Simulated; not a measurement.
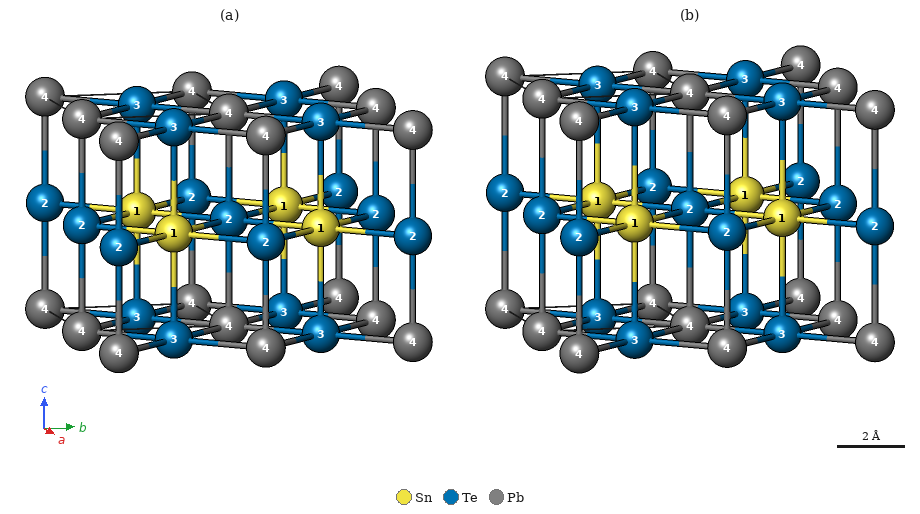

Left: a symmetric starting cell of SnTe2Pb. Right: the same structure after one change, at the same scale. Style: ball-and-stick. Shown: the cell of the calculation, repeated 2 × 2 × 1 with one cell outlined, slightly off an axis.

These are results of DFT PBEsol, scalar-relativistic, plane waves, PAW, not measurements. Set-up: plane-wave cutoff 420 eV; k-point mesh 8 × 8 × 6; occupations gaussian; smearing width 0.05 eV; no spin polarisation.

### What was changed?

The cell is strained by +9.6 % along c and +0.6 % across it (volume +10.8 %), the atoms keeping their fractional coordinates. No relaxation follows. The starting cell wasn't computed here and needn't be at equilibrium, so pressure and forces aren't due to the change alone.

### And its effect?

Among the bonded contacts that change: Sn–Te 3.229 → 3.246 to 3.542 Å, Pb–Te 3.229 → 3.246 to 3.542 Å. The space group stays P4/mmm (No. 123). The pressure is −4.1 GPa (not all of it need come from the change, since the unchanged cell can be under pressure at this level too). The principal stresses (compression positive) are −7.1 GPa along c and −2.6 GPa across it. All forces vanish by symmetry.

Run time: the PBEsol single point behind this (4 atoms in its input) needed 36 s of wall time on one thread (processor not recorded). The command was `dft run input.yaml --threads 1 --pin off --max-ram 1331MiB --backend cpu --events-out ev --progress --plain --runs-dir out`. The program was a development build.
